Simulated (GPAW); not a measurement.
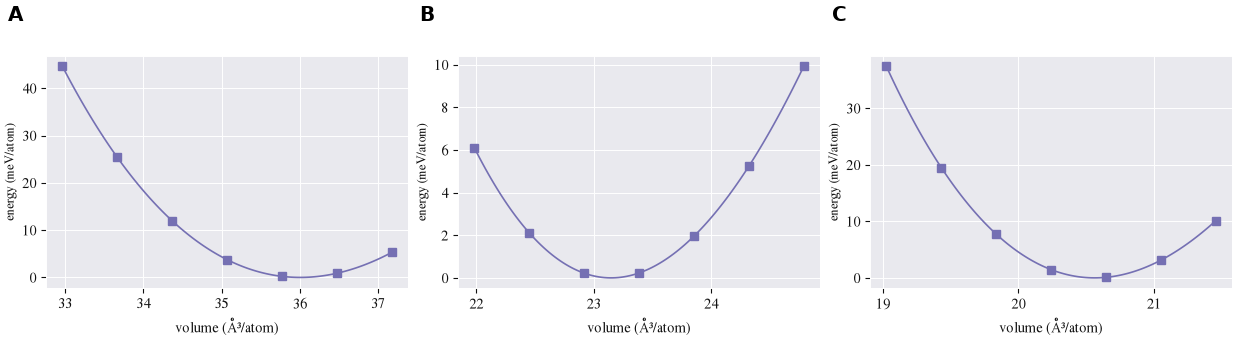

Each panel shows the energy against volume for one of these solids: Bi, R-3m (No. 166); GaP, F-43m (No. 216); Na₂S, Fm-3m (No. 225).

Method: PAW DFT in plane waves, on a grid or in atomic orbitals, no spin polarisation; energies at scaled volumes of the given cell, shape and fractions fixed, counted from the fit's minimum, third-order Birch-Murnaghan fit (GPAW 26.7.0). Level: r2SCAN.

Which panel belongs to which solid?

Answer. A is Bi (energy from 0.23 meV/atom to 44.63 meV/atom, V0 36 Å³/atom, B0 47.3 GPa); B is Na₂S (energy from 0.21 meV/atom to 9.92 meV/atom, V0 23.15 Å³/atom, B0 30.6 GPa); C is GaP (energy from 0.09 meV/atom to 37.42 meV/atom, V0 20.56 Å³/atom, B0 90.4 GPa).

For Bi, limits of the calculation: spin-orbit coupling left out, heavy elements; the atomic fractions, and in a volume scan the shape, are frozen while scaling, which makes layered, chain and framework solids too stiff.

Time and hardware: 3 timed runs behind this (r2SCAN equation of state; inputs of 2 to 3 atoms) took 1.9 to 4.5 min of wall time each, on 1 to 4 threads or MPI ranks of Arm Neoverse V2 or Intel Xeon Platinum 8375C (Ice Lake). The hosts were shared with other jobs, which can slow a run.
